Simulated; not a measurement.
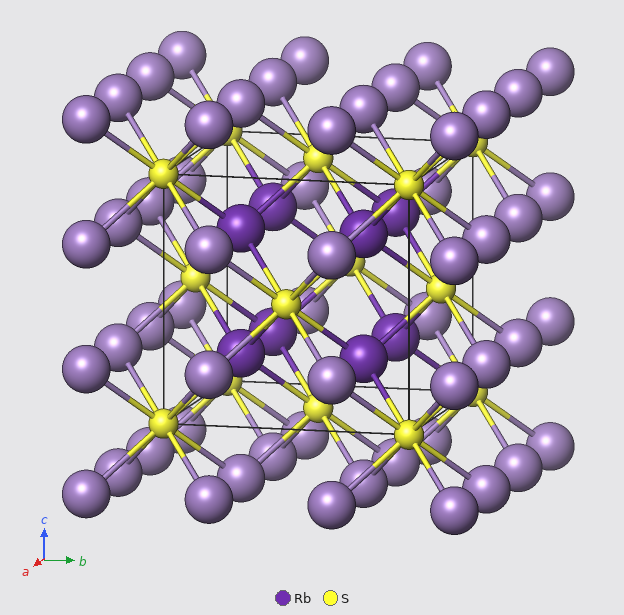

View slightly off an axis, drawn as a ball-and-stick model. Lines trace the edges of the conventional unit cell. Atoms just outside the outline that bond to atoms inside are added, in fainter colours.

Lattice parameters: a = 8.26 Å, b = 8.26 Å, c = 8.26 Å, α = 90.00°, β = 90.00°, γ = 90.00°.

The bonds drawn are Rb–S up to 4.23 Å (cut-off distances).

Q: What composition does the cell have?

A: Rb₂S. The cell holds 8 Rb, 4 S, counting shared atoms by their share.

Q: Which of the Bravais lattices applies?

A: Face-centred cubic.

Q: Which of the 230 space groups is it?

A: Fm-3m (No. 225), with Rb on 8c and S on 4a.

Q: Which textbook structure type do you recognise?

A: Antifluorite.

Q: What does the coordination shell of S look like?

A: Each S has eight Rb in a cubic arrangement at about 3.6 Å.

Q: What extended units do the bonds make?

A: The bonds build a three-dimensional framework.

Provenance: a structure as deposited in the Crystallography Open Database. The cell was then strained or its atoms displaced on purpose. The program was used for an electronic-structure calculation on it.

Cost: the PBEsol single point behind this (3 atoms in its input) took 3.9 s (wall time) on one thread (processor not recorded). Command: `dft run input.yaml --threads 1 --pin off --max-ram 1228MiB --backend cpu --events-out ev --progress --plain --runs-dir out`. The program was a development build.
